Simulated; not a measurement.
The coordinates of a crystal:

```yaml
crystal:
  lattice:
    - [4.16623, 0.00000, 0.00000]
    - [-2.08311, 3.60806, 0.00000]
    - [0.00000, 0.00000, 20.43201]
  atoms:
    - { symbol: Ga, position: [0.66667, 0.33333, 0.32828] }
    - { symbol: Ga, position: [0.33333, 0.66667, 0.17141] }
    - { symbol: Sb, position: [0.33333, 0.66667, 0.04193] }
    - { symbol: As, position: [0.66667, 0.33333, 0.20838] }
    - { symbol: Ga, position: [0.33333, 0.66667, 0.66161] }
    - { symbol: Ga, position: [0.00000, 0.00000, 0.50475] }
    - { symbol: Sb, position: [0.00000, 0.00000, 0.37526] }
    - { symbol: As, position: [0.33333, 0.66667, 0.54171] }
    - { symbol: Ga, position: [0.00000, 0.00000, 0.99494] }
    - { symbol: Ga, position: [0.66667, 0.33333, 0.83808] }
    - { symbol: Sb, position: [0.66667, 0.33333, 0.70860] }
    - { symbol: As, position: [0.00000, 0.00000, 0.87504] }
```

### Summarise the structure in words.

Formula: Ga2SbAs. The structure has R3m (No. 160) symmetry and a rhombohedral (trigonal R) lattice. The cell comprises 3 formula units: 6 Ga, 3 Sb, 3 As. The Sb atoms are each bonded to four Ga in a tetrahedral arrangement at 2.59 to 2.65 Å. Each As atom has four Ga in a tetrahedral arrangement at 2.45 to 2.52 Å around it. Ga takes two kinds of site: 3a with three Sb and one As in a tetrahedral arrangement (2.59 Å to Sb, 2.45 Å to As); 3a with three As and one Sb in a tetrahedral arrangement (2.52 Å to As, 2.65 Å to Sb). The bonds build a three-dimensional framework.

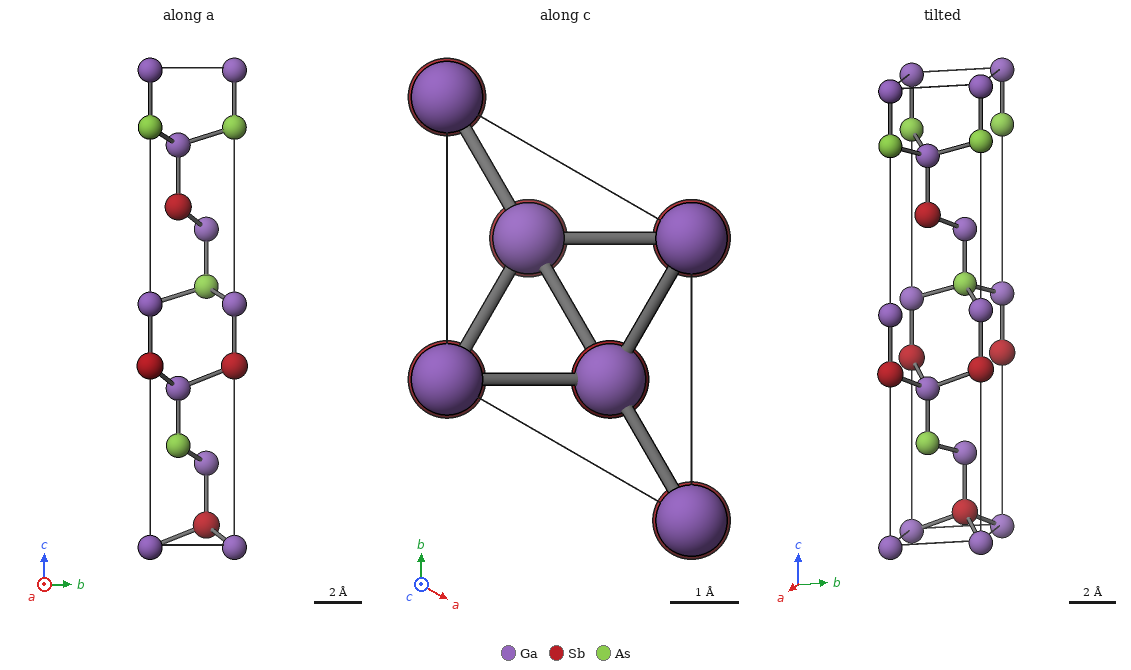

An orthographic ball-and-stick view of the structure, along the a axis, along the c axis and slightly off an axis. One conventional unit cell is framed, with atoms on its boundary repeated.

The structure comes from a structure listed in the Materials Project, with elements exchanged, so it need not be a known form of the compound. A relaxation with DFT PBEsol, scalar-relativistic, plane waves, PAW gave the geometry drawn.

Timing: a run of the PBEsol cell relaxation behind this (4 atoms in its input) took 2.4 min on one thread of Intel Xeon 6975P-C (Granite Rapids), with a peak memory of 0.8 GiB. Launch command: `dft run input.yaml --threads 1 --pin off --max-ram 2560MiB --backend cpu --events-out ev --progress --plain --runs-dir out`. The host was shared, and the program was a development build.
